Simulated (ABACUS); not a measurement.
System: Mg3Sb2, space group P-3m1, 5 atoms in the cell. The cell is scaled at fixed shape and fractional positions. At 26.34 Å³/atom, a = 4.582 Å, c = 7.244 Å (hexagonal axes). Computed with ABACUS 3.10.1: LDA, PseudoDojo NC SR 0.4.1 LDA standard, no spin polarisation, no spin-orbit coupling, 6×6×3 k mesh, 1143 eV cutoff, Fermi-Dirac smearing of 0.05 eV.

At −2.0 GPa the lowest conduction levels at the points plotted lie 0.26 eV (K), 0.52 eV (M) and 1.01 eV (Γ) above the valence top at Γ.

**How does each level move from −4.0 GPa to 1.0 GPa?**

K falls by 0.09 eV, M rises by 0.03 eV and Γ rises by 0.65 eV. Straight lines through the points have slopes of −18 at K, +5 at M and +128 at Γ (meV per GPa). The lowest is the one at K, over the whole range.

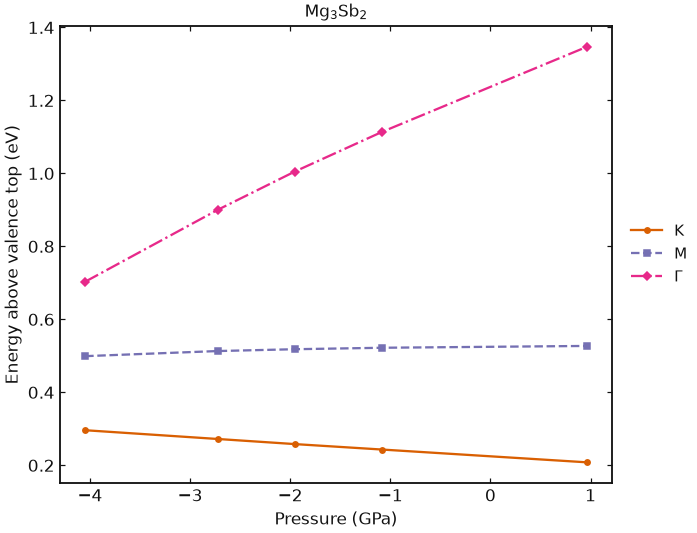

Lowest conduction level at each named k point, counted from the valence-band top at Γ.

```
pressure  K (eV)  M (eV)  Γ (eV)  volume (Å³/atom)
−4.0 GPa    0.30    0.50    0.70             27.92
−2.7 GPa    0.27    0.51    0.90             26.87
−2.0 GPa    0.26    0.52    1.01             26.34
−1.1 GPa    0.24    0.52    1.11             25.82
 1.0 GPa    0.21    0.53    1.35             24.76
```

The smallest gap over all k points computed is 0.18, 0.24, 0.26, 0.24 and 0.21 eV in turn; it lies up to 0.11 eV under the lowest value plotted. Spin-orbit coupling is left out, which matters for Sb and can close so small a gap. LDA, GGA and most meta-GGA functionals understate gaps. A mesh with an odd division misses points of the zone boundary, where a smaller gap can lie.

Wall times with 5 atoms in the input: LDA equation of state (4 runs), 24 to 29 s each; LDA band structure, 31 s. They ran on 4 MPI ranks of Intel Xeon 6975P-C (Granite Rapids). This isn't a like-for-like benchmark. The hosts were shared with other jobs, which can slow a run.
